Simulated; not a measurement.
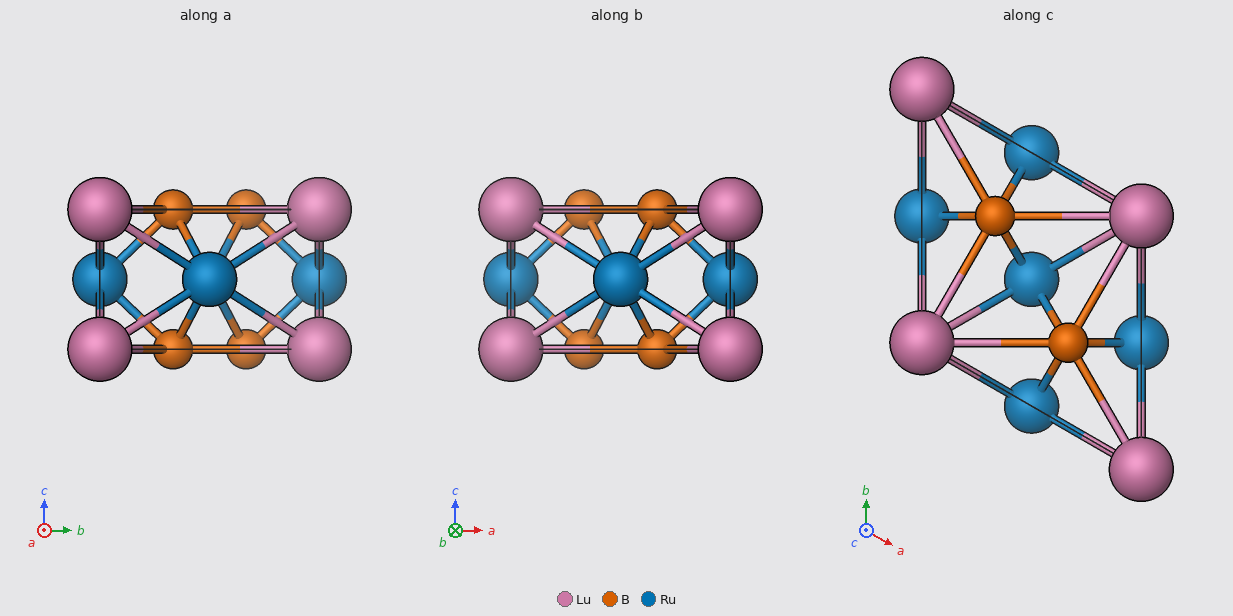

The crystal in a ball-and-stick representation, seen along the a axis, along the b axis and along the c axis. The frame is the conventional unit cell; atoms at its boundary are shown with their periodic copies.

The cell measures a = 5.471 Å, b = 5.471 Å, c = 3.018 Å, α = 90.00°, β = 90.00°, γ = 120.00°.

Sticks mark B–Lu up to 3.52 Å, B–Ru up to 2.75 Å, Lu–Ru up to 3.47 Å (cut-off distances).

The composition is LuB$_{2}$Ru$_{3}$.

> What space-group symmetry does the structure have?

P6/mmm (No. 191), with Lu on 1a, B on 2c and Ru on 3g.

> Give the prototype.

CeCo₃B₂ type.

> What extended units do the bonds make?

The bonds build a three-dimensional framework.

Its origin is a structure as deposited in the Crystallography Open Database. Earlier steps of the study may have refined or changed the cell and positions. A calculation with the program used it as input.

The run behind this (6 atoms in its input, 2 SCF iterations) took 3.7 min (wall time) on 4 threads of Arm Neoverse V1, with a peak memory of 1.8 GiB. The host was shared, so the time is rough. The program was a development build.
